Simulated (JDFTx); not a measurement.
## Run report: CdS, band-structure run

CdS (F-43m, 2 atoms in the cell), computed with Kohn-Sham DFT of a periodic cell, LDA, PseudoDojo-SR-LDA-0.4.1-standard, no spin polarisation (JDFTx 1.7.0 (patched build)).

The structure derives from an entry of the Crystallography Open Database.

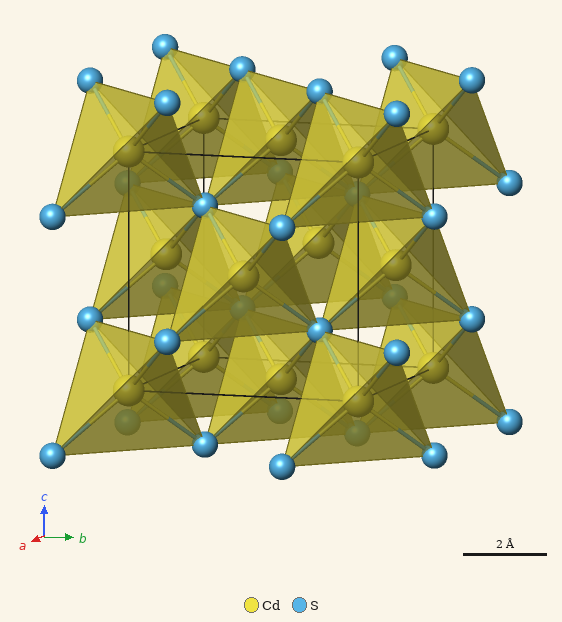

Fig. 1: The structure (polyhedral view of the cell 4 times as large as that of the calculation, set on its symmetry axes, seen slightly off an axis; polyhedra are completed across the faces of the cell). An atom can appear more than once, as a periodic image.

**Summary**

```json
{"quantity": "outcome", "value": "converged"}
{"quantity": "space group (tolerance 0.01 Å)", "value": "F-43m (216)"}
{"quantity": "electrons treated", "value": "26"}
{"quantity": "gap on the band path", "value": "0.86 eV"}
{"quantity": "hardware", "value": "1 thread of Intel Xeon @ 2.90GHz (Ice Lake), 192 GiB of memory available, shared host"}
{"quantity": "wall time", "value": "79 s"}
{"quantity": "peak memory", "value": "0.16 GiB"}
```

**The input**
```
include CdS.lattice
coords-type Lattice
include CdS.ionpos

ion-species pseudo/Cd.upf
ion-species pseudo/S.upf
elec-cutoff 51 408
elec-ex-corr lda-PW
elec-smearing Fermi 0.0018374661
elec-n-bands 19
electronic-minimize nIterations 30 energyDiffThreshold 1e-06
davidson-band-ratio 1.3
forces-output-coords Cartesian
include path.kpoints
symmetries none
fix-electron-density run.$VAR

dump-name bands.$VAR
dump End Ecomponents EigStats BandEigs Kpoints Forces
```

**File CdS.lattice**
```
lattice \
    0.0000000000     5.5113862425     5.5113862425 \
    5.5113862425     0.0000000000     5.5113862425 \
    5.5113862425     5.5113862425     0.0000000000
```

**File CdS.ionpos**
```
ion Cd     0.0000000000     0.0000000000     0.0000000000 1
ion S      0.7500000000     0.7500000000     0.7500000000 1
```

**File path.kpoints**
```
kpoint +0.0000000000 +0.0000000000 +0.0000000000 0.020000000000
kpoint +0.0714285714 +0.0000000000 +0.0714285714 0.020000000000
kpoint +0.1428571429 +0.0000000000 +0.1428571429 0.020000000000
kpoint +0.2142857143 +0.0000000000 +0.2142857143 0.020000000000
kpoint +0.2857142857 +0.0000000000 +0.2857142857 0.020000000000
kpoint +0.3571428571 +0.0000000000 +0.3571428571 0.020000000000
kpoint +0.4285714286 +0.0000000000 +0.4285714286 0.020000000000
kpoint +0.5000000000 +0.0000000000 +0.5000000000 0.020000000000
kpoint +0.5000000000 +0.0833333333 +0.5833333333 0.020000000000
kpoint +0.5000000000 +0.1666666667 +0.6666666667 0.020000000000
kpoint +0.5000000000 +0.2500000000 +0.7500000000 0.020000000000
kpoint +0.4375000000 +0.3125000000 +0.7500000000 0.020000000000
kpoint +0.3750000000 +0.3750000000 +0.7500000000 0.020000000000
kpoint +0.3281250000 +0.3281250000 +0.6562500000 0.020000000000
kpoint +0.2812500000 +0.2812500000 +0.5625000000 0.020000000000
kpoint +0.2343750000 +0.2343750000 +0.4687500000 0.020000000000
kpoint +0.1875000000 +0.1875000000 +0.3750000000 0.020000000000
kpoint +0.1406250000 +0.1406250000 +0.2812500000 0.020000000000
kpoint +0.0937500000 +0.0937500000 +0.1875000000 0.020000000000
kpoint +0.0468750000 +0.0468750000 +0.0937500000 0.020000000000
kpoint +0.0000000000 +0.0000000000 +0.0000000000 0.020000000000
kpoint +0.0833333333 +0.0833333333 +0.0833333333 0.020000000000
kpoint +0.1666666667 +0.1666666667 +0.1666666667 0.020000000000
kpoint +0.2500000000 +0.2500000000 +0.2500000000 0.020000000000
kpoint +0.3333333333 +0.3333333333 +0.3333333333 0.020000000000
kpoint +0.4166666667 +0.4166666667 +0.4166666667 0.020000000000
kpoint +0.5000000000 +0.5000000000 +0.5000000000 0.020000000000
kpoint +0.5250000000 +0.4500000000 +0.5250000000 0.020000000000
kpoint +0.5500000000 +0.4000000000 +0.5500000000 0.020000000000
kpoint +0.5750000000 +0.3500000000 +0.5750000000 0.020000000000
kpoint +0.6000000000 +0.3000000000 +0.6000000000 0.020000000000
kpoint +0.6250000000 +0.2500000000 +0.6250000000 0.020000000000
kpoint +0.5625000000 +0.2500000000 +0.6875000000 0.020000000000
kpoint +0.5000000000 +0.2500000000 +0.7500000000 0.020000000000
kpoint +0.5000000000 +0.2916666667 +0.7083333333 0.020000000000
kpoint +0.5000000000 +0.3333333333 +0.6666666667 0.020000000000
kpoint +0.5000000000 +0.3750000000 +0.6250000000 0.020000000000
kpoint +0.5000000000 +0.4166666667 +0.5833333333 0.020000000000
kpoint +0.5000000000 +0.4583333333 +0.5416666667 0.020000000000
kpoint +0.5000000000 +0.5000000000 +0.5000000000 0.020000000000
kpoint +0.4791666667 +0.4791666667 +0.5416666667 0.020000000000
kpoint +0.4583333333 +0.4583333333 +0.5833333333 0.020000000000
kpoint +0.4375000000 +0.4375000000 +0.6250000000 0.020000000000
kpoint +0.4166666667 +0.4166666667 +0.6666666667 0.020000000000
kpoint +0.3958333333 +0.3958333333 +0.7083333333 0.020000000000
kpoint +0.3750000000 +0.3750000000 +0.7500000000 0.020000000000
kpoint +0.6250000000 +0.2500000000 +0.6250000000 0.020000000000
kpoint +0.5833333333 +0.1666666667 +0.5833333333 0.020000000000
kpoint +0.5416666667 +0.0833333333 +0.5416666667 0.020000000000
kpoint +0.5000000000 +0.0000000000 +0.5000000000 0.020000000000
```

Command:
```bash
jdftx -c 1 -i bands.in -o bands.out
```

**The program's output**
```
*************** JDFTx 1.7.0 (patched build) ***************

Input parsed successfully to the following command list (including defaults):
[... the input with its defaults ...]

---------- Initializing the Grid ----------
R =
[            0      5.51139      5.51139  ]
[      5.51139            0      5.51139  ]
[      5.51139      5.51139            0  ]
unit cell volume = 334.821
G =
[  -0.570019   0.570019   0.570019  ]
[   0.570019  -0.570019   0.570019  ]
[   0.570019   0.570019  -0.570019  ]
Minimum fftbox size, Smin = [  72  72  72  ]
Chosen fftbox size, S = [  72  72  72  ]

---------- Initializing tighter grid for wavefunction operations ----------
R =
[            0      5.51139      5.51139  ]
[      5.51139            0      5.51139  ]
[      5.51139      5.51139            0  ]
unit cell volume = 334.821
G =
[  -0.570019   0.570019   0.570019  ]
[   0.570019  -0.570019   0.570019  ]
[   0.570019   0.570019  -0.570019  ]
Minimum fftbox size, Smin = [  52  52  52  ]
Chosen fftbox size, S = [  54  54  54  ]

---------- Exchange Correlation functional ----------
Initalized Slater LDA exchange.
Initalized Perdew-Wang LDA correlation.

---------- Setting up pseudopotentials ----------
Width of ionic core gaussian charges (only for fluid interactions / plotting) set to 0

Reading pseudopotential file 'pseudo/Cd.upf':
  'Cd' pseudopotential, 'SLA  PW   NOGX NOGC' functional
  Generated using ONCVPSP code by D. R. Hamann
  20 valence electrons, 4 orbitals, 6 projectors, 1001 radial grid points, with lMax = 2
    4S    l: 0   occupation:  2.0   eigenvalue: -3.889722
    4P    l: 1   occupation:  6.0   eigenvalue: -2.461797
    4D    l: 2   occupation: 10.0   eigenvalue: -0.437264
    5S    l: 0   occupation:  2.0   eigenvalue: -0.218845
  Core radius for overlap checks: 1.32 bohrs.

Reading pseudopotential file 'pseudo/S.upf':
  'S' pseudopotential, 'SLA  PW   NOGX NOGC' functional
  Generated using ONCVPSP code by D. R. Hamann
  6 valence electrons, 2 orbitals, 6 projectors, 1001 radial grid points, with lMax = 2
    3S    l: 0   occupation:  2.0   eigenvalue: -0.635064
    3P    l: 1   occupation:  4.0   eigenvalue: -0.261175
  Core radius for overlap checks: 1.67 bohrs.

Initialized 2 species with 2 total atoms.

Folded 50 k-points by 1x1x1 to 50 k-points.

---------- Setting up k-points, bands, fillings ----------
No reducable k-points.
Computing the number of bands and number of electrons
Calculating initial fillings.
nElectrons:  26.000000   nBands: 19   nStates: 50

----- Setting up reduced wavefunction bases (one per k-point) -----
average nbasis = 5825.140 , ideal nbasis = 5824.542

---------- Setting up ewald sum ----------
Optimum gaussian width for ewald sums = 2.503176 bohr.
Real space sum over 1331 unit cells with max indices [  5  5  5  ]
Reciprocal space sum over 2197 terms with max indices [  6  6  6  ]

---------- Allocating electronic variables ----------
Reading n from file 'run.n' ... done
Initializing wave functions:  linear combination of atomic orbitals
Note: number of bands (19) exceeds available atomic orbitals (14)

----------- Band structure minimization -------------
Minimization will be done independently for each quantum number.

---- Minimization of quantum number:     0  [ +0.0000000 +0.0000000 +0.0000000 ]  0.040000000 ----
BandDavidson: Iter:   0  Eband: -0.205325331125146
BandDavidson: Iter:   1  Eband: -0.238062079528592  dEband: -3.273675e-02
BandDavidson: Iter:   2  Eband: -0.245593829617868  dEband: -7.531750e-03
BandDavidson: Iter:   3  Eband: -0.247159835277869  dEband: -1.566006e-03
[... 794 lines of inner loops ...]
BandDavidson: Iter:  10  Eband: -0.245754961170059  dEband: -1.121200e-06
BandDavidson: Iter:  11  Eband: -0.245755544857138  dEband: -5.836871e-07
BandDavidson: Converged (dEband<1.000000e-06)
	FillingsUpdate:  mu: +0.263395409  nElectrons: 26.000000

Dumping 'bands.eigStats' ...
	eMin: -3.470325 at state 21 ( [ +0.083333 +0.083333 +0.083333 ] spin 0 )
	HOMO: +0.246312 at state 0 ( [ +0.000000 +0.000000 +0.000000 ] spin 0 )
	mu  : +0.263395
	LUMO: +0.277993 at state 20 ( [ +0.000000 +0.000000 +0.000000 ] spin 0 )
	eMax: +0.720461 at state 9 ( [ +0.500000 +0.166667 -0.333333 ] spin 0 )
	HOMO-LUMO gap: +0.031680
	Optical gap  : +0.031680 at state 0 ( [ +0.000000 +0.000000 +0.000000 ] spin 0 )
Done!
```
